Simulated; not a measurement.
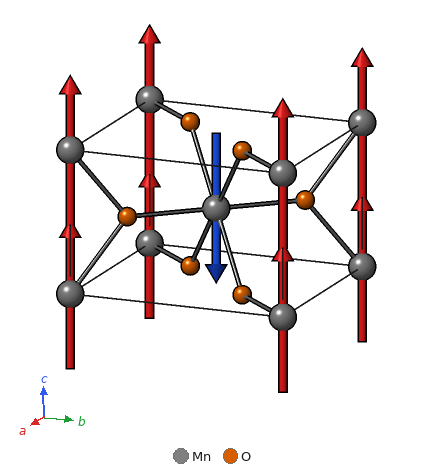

Structure drawing (ball-and-stick), viewed slightly off an axis. The frame is the simulation cell; atoms at its boundary are shown with their periodic copies. Arrows are the site magnetic moments above 0.25 μB (those induced on non-metal atoms are left out); longer means larger, and red and blue are up and down (without spin-orbit coupling the axis itself is arbitrary).

This is the state reached for MnO$_{2}$. Level of theory and settings: unnamed code, DFT r2SCAN, scalar-relativistic, plane waves, PAW, plane waves up to 500 eV, a 6×6×10 k-point mesh, Gaussian smearing of 0.05 eV, collinear spins.

Name the magnetic order and give the moments.

Antiferromagnetic (within this cell). Site moments: 1 Mn +2.4 μB and 1 Mn −2.4 μB. The net spin moment of the whole cell is 0.0 μB.

Starting structure: a structure as deposited in the Crystallography Open Database. The cell was then strained or its atoms displaced on purpose. It was the input of a calculation with the program.

Run time: the r2SCAN single point behind this (6 atoms in its input) took 44 s on 4 threads of Arm Neoverse V2, with a peak memory of 0.98 GiB. The host was shared with other jobs. The program was a development build.
